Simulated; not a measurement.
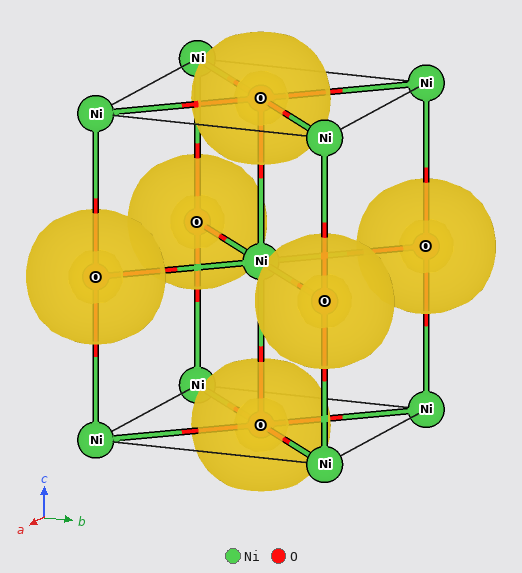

Figure 1: NiO. Isosurface of the electron localisation function at 0.65 (yellow), seen slightly off an axis. Core shells and regions of very low density are left out. Sticks mark near contacts.

Space group I4/mmm; changed on purpose from its base cell (strain +0.000 along x and y, -0.050 along z, atoms carried along); computed pressure about 10 GPa in this cell; spin-polarised.

The calculation used an electronic-structure code, DFT PBE, scalar-relativistic, plane waves, PAW.

In a PAW calculation such maps are meaningful between the atoms, not at the nuclei.

Input

```
crystal:
  lattice:
    - [0.0, 2.1081898919, 2.0027803973]
    - [2.1081898919, 0.0, 2.0027803973]
    - [2.1081898919, 2.1081898919, 0.0]
  atoms:
    - { symbol: Ni, position: [0.0, 0.0, 0.0], spin: 1.6 }
    - { symbol: O, position: [0.5, 0.5, 0.5], spin: 0.32 }
basis:
  ecutwfc: 420
kpoints:
  mp_grid: { grid: [24, 24, 24] }
hamiltonian:
  xc: pbe
scf:
  occupations: { method: gaussian, width: 0.15 }
output:
  forces: true
  stress: true
  eigenvalues: true
  populations: true
  write_density: true
  write_potential: true
  elf: true
  volumetric_format: npy
magnetization:
  spin_polarized: true
```

Command:

```sh
dft run input.yaml --threads 2 --pin off --max-ram 5120MiB --backend cpu --events-out ev --progress --plain --runs-dir out
```

Below, planes, directions and counts refer to the conventional cell (a = 2.98 Å, b = 2.98 Å, c = 4.01 Å, α = 90.00°, β = 90.00°, γ = 90.00°).

What do the ELF domains correspond to?

The surface consists of two regions wrapped around O (the valence shell of each), counted in one cell of 4 atoms. Any copies at cell faces, edges or corners count once. Along the contacts the grid gives the following. Ni–O (2.00 Å): the ELF peaks at about 0.80 in the valence shell of O, 0.6 Å from its nucleus, and is about 0.15 at the midpoint (no shared electron pair shows on this line). Ni–O (2.11 Å): the ELF peaks at about 0.80 in the valence shell of O, 0.6 Å from its nucleus, and is about 0.15 at the midpoint; no shared electron pair shows on this line.

Timing: the PBE single point behind this (2 atoms in its input) needed 2.5 min (wall time) on 2 threads of Intel Xeon at 2.5 GHz (Skylake/Cascade Lake), with a peak memory of 0.8 GiB. The host was shared, and the program was a development build.
